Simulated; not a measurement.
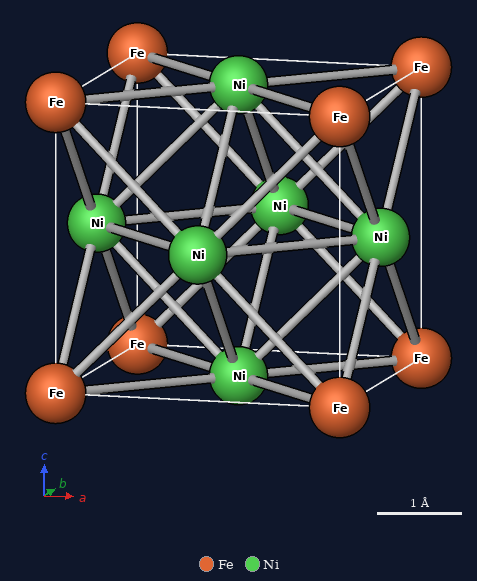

Normal modes of a crystal of FeNi₃, space group Pm-3m (No. 221), at the zone centre. A ball-and-stick model of the cell of the calculation, seen slightly off an axis.

Level of theory: DFT PBE, scalar-relativistic, plane waves, PAW.

Input file:
```yaml
crystal:
  lattice:
    - [3.5446221874, 0.0, 0.0]
    - [0.0, 3.5446221874, 0.0]
    - [0.0, 0.0, 3.5446221874]
  atoms:
    - { symbol: Fe, position: [0.0, 0.0, 0.0], spin: -3.2 }
    - { symbol: Ni, position: [0.0, 0.5, 0.5], spin: -0.76 }
    - { symbol: Ni, position: [0.5, 0.0, 0.5], spin: -0.76 }
    - { symbol: Ni, position: [0.5, 0.5, 0.0], spin: -0.76 }
basis:
  ecutwfc: 420
kpoints:
  mp_grid: { grid: [14, 14, 14] }
hamiltonian:
  xc: pbe
scf:
  occupations: { method: gaussian, width: 0.2 }
output:
  eigenvalues: true
  populations: true
magnetization:
  spin_polarized: true
phonons:
  method: dfpt
  eigenvectors: true
```

Run as
```bash
dft run input.yaml --threads 1 --pin off --max-ram 2560MiB --backend cpu --events-out ev --progress --plain --runs-dir out
```

The frequencies depend somewhat on the k-mesh and the smearing.

### Give the spectrum at this point.

The calculation's cell holds 4 atoms, so there are 9 optical modes, in 3 levels. The optical modes span T₂u + 2T₁u. No level is unstable.

```
level  symmetry  frequency (cm⁻¹)         activity
    1       T₂u               199           silent
    2       T₁u               203  infrared-active
    3       T₁u               270  infrared-active
```

In this calculation the crystal has no gap, so free carriers would screen its infrared response.

The displacement patterns (one member of each degenerate set):

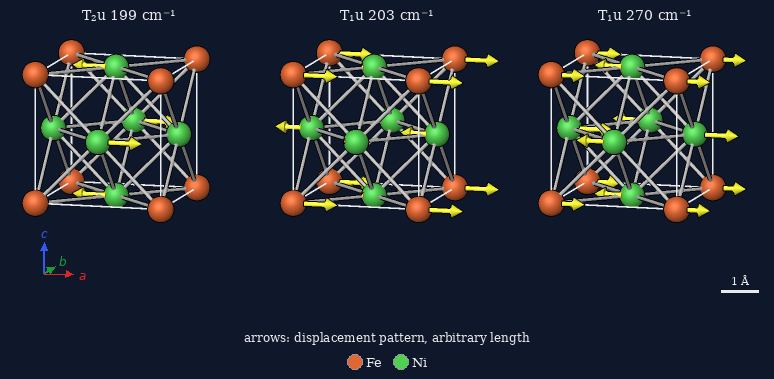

Timing: the PBE phonon run behind this took 24 min on one thread of Arm Neoverse V2, with a peak memory of 2.4 GiB. The host was shared with other jobs. The program was a development build.
